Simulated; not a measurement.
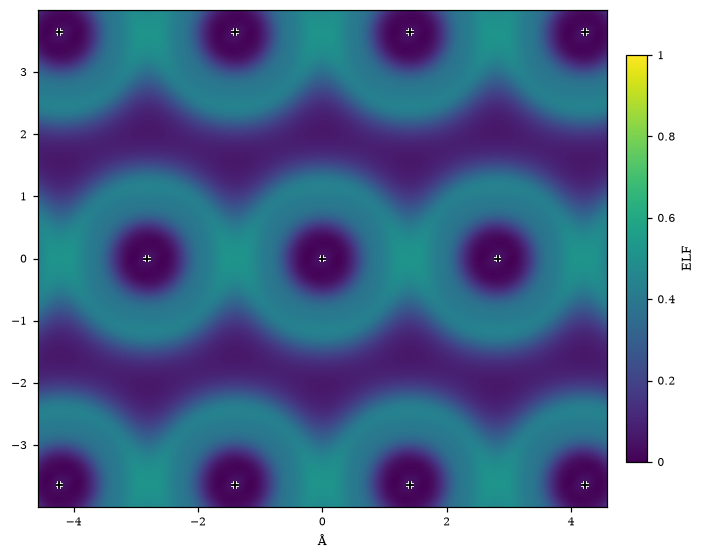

The ELF on a plane through atoms (crosses mark nuclei in the plane).

All numbers below come from DFT r2SCAN, scalar-relativistic, plane waves, PAW.

Candidates:
A. FeCo3, a = 3.28 Å, b = 3.28 Å, c = 3.28 Å, α = 90.00°, β = 90.00°, γ = 90.00°. Space group Pm-3m; a cell that goes back to a database of computed crystals (as listed there, or changed since), not necessarily the ambient phase; computed pressure about 45 GPa in this cell; computed without spin polarisation.
B. Ti, a = 4.11 Å, b = 4.11 Å, c = 4.11 Å, α = 90.00°, β = 90.00°, γ = 90.00°. Space group Fm-3m; computed without spin polarisation.
C. Ge, a = 2.82 Å, b = 3.90 Å, c = 14.56 Å, α = 89.99°, β = 90.00°, γ = 68.83°. Space group I4₁/amd; a cell that goes back to a database of computed crystals (as listed there, or changed since), not necessarily the ambient phase.

Question: Which system is this?

Answer: Candidate C: Ge on the (001) plane of the calculation cell, which holds Ge. Ge–Ge (2.82 Å): the ELF reaches about 0.50 near the midpoint.

Wall-clock times: r2SCAN cell relaxation, 28 s on one thread of Intel Xeon Platinum 8259CL (Skylake/Cascade Lake); r2SCAN single point (2 runs, 4 to 8 atoms), 9.1 s to 3.5 min each on 1 to 2 threads of Intel Xeon 6975P-C (Granite Rapids). Each time covers all that its run computed. The hosts were shared, and the program was a development build.
